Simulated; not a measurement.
System: NbAgO$_{3}$.

Input file:

```
crystal:
  lattice:
    - [3.9624570722, 0.0, 0.0]
    - [0.0, 3.9624570722, 0.0]
    - [0.0, 0.0, 3.9624570722]
  atoms:
    - { symbol: Nb, position: [0.0, 0.0, 0.0] }
    - { symbol: Ag, position: [0.5, 0.5, 0.5] }
    - { symbol: O, position: [0.5, 0.0, 0.0] }
    - { symbol: O, position: [0.0, 0.5, 0.0] }
    - { symbol: O, position: [0.0, 0.0, 0.5] }
basis:
  ecutwfc: 500
kpoints:
  mp_grid: { grid: [8, 8, 8] }
hamiltonian:
  xc: r2scan
scf:
  occupations: { method: gaussian, width: 0.02 }
output:
  forces: true
  stress: true
  eigenvalues: true
  write_density: true
  write_potential: true
  elf: true
  volumetric_format: npy
relax:
  adjacent_minimum: "off"
  f_tol: 0.005
  max_steps: 80
  cell: { stress_tol: 0.05 }
```

Command:

```sh
dft run input.yaml --threads 1 --pin off --max-ram 2560MiB --backend cpu --events-out ev --progress --plain --runs-dir out
```

Below, planes, directions and counts refer to the conventional cell (a = 3.96 Å, b = 3.96 Å, c = 3.96 Å, α = 90.00°, β = 90.00°, γ = 90.00°).

The fields are those of the relaxed geometry.

Space group Pm-3m; a cell that goes back to a database of computed crystals (as listed there, or changed since), not necessarily the ambient phase.

All numbers below come from an electronic-structure code, DFT r2SCAN, scalar-relativistic, plane waves, PAW.

Q: Predict the valence pseudo-density and electron localisation function between the atoms.

A: Nb–O (1.98 Å): ρ is about 0.89 e/Å³ halfway; the ELF peaks at about 0.85 in the valence shell of O, 0.6 Å from its nucleus, and drops to about 0.20 between the two atoms (no localised pair shows between them).
Ag–O (2.80 Å): the density is about 0.13 e/Å³ at the midpoint; the ELF is about 0.05 at the midpoint; no shared electron pair shows on this line.

Q: Does the calculation make it a metal, or give it a gap?

A: It is gapped, with a Kohn–Sham gap of 1.8 eV at the computed k-points (the band edges may lie off the mesh, which would make the gap smaller).

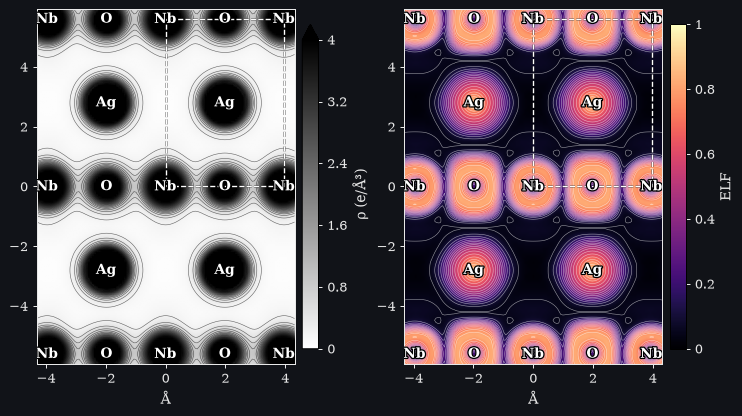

Computed valence pseudo-density and electron localisation function on the (101) plane of the conventional cell, in this order. 

In a PAW calculation such maps are meaningful between the atoms, not at the nuclei.

Cost: the r2SCAN cell relaxation behind this (5 atoms in its input) took 29 s (wall time) on one thread of AMD EPYC 7R43 (Zen 3). The host was shared with other jobs. The program was a development build.
